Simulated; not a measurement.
Here is a crystal structure:

```
Ga Sb
1.0
     4.32608    0.00000    0.00000
     0.00000    4.32608    0.00000
     0.00000    0.00000    6.11800
Ga Sb
2 2
Direct
  0.00000 0.50000 0.26635
  0.50000 0.00000 0.76635
  0.50000 0.50000 0.50000
  0.00000 0.00000 0.00000
```

### Say what kind of structure these coordinates give.

The formula is GaSb. Space group Imm2 (No. 44), lattice body-centred orthorhombic. Atoms per cell: 4 (2 Ga, 2 Sb). The coordination shell of Ga holds four Sb in a tetrahedral arrangement at 2.59 to 2.71 Å. About every Sb there are four Ga in a tetrahedral arrangement at 2.59 to 2.71 Å. The bonds build a three-dimensional framework.

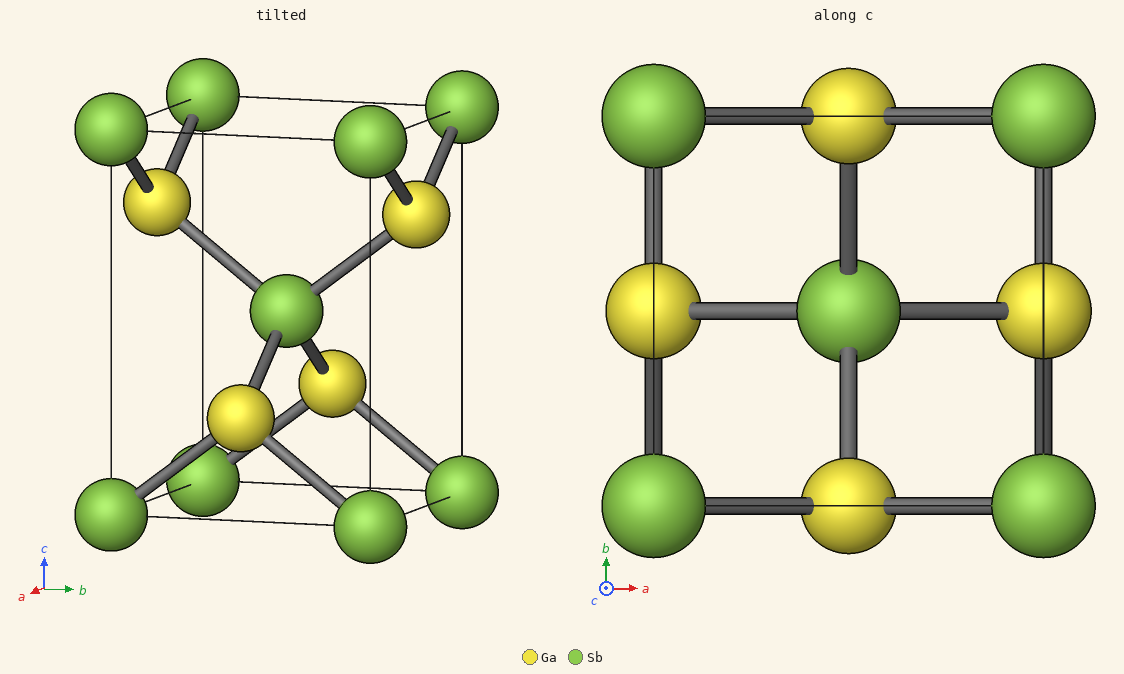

We look at a ball-and-stick model of the crystal slightly off an axis and along the c axis. Thin lines show the conventional unit cell, with boundary atoms drawn in all their periodic places.

The structure was taken from a structure as deposited in the Crystallography Open Database. The cell was then strained or its atoms displaced on purpose. The program was used for an electronic-structure calculation on it.

At this level of theory the run's own cell isn't at rest (force components up to 0.8 eV/Å), so its distances can differ from those at equilibrium, the more so the softer the solid.

Timing: the PBE single point behind this (2 atoms in its input) took 12 s on one thread of AMD EPYC 9R45 (Zen 5), with a peak memory of 0.73 GiB. The command was `dft run input.yaml --threads 1 --pin off --max-ram 2560MiB --backend cpu --events-out ev --progress --plain --runs-dir out`. The host was shared, so the time is rough. The program was a development build.
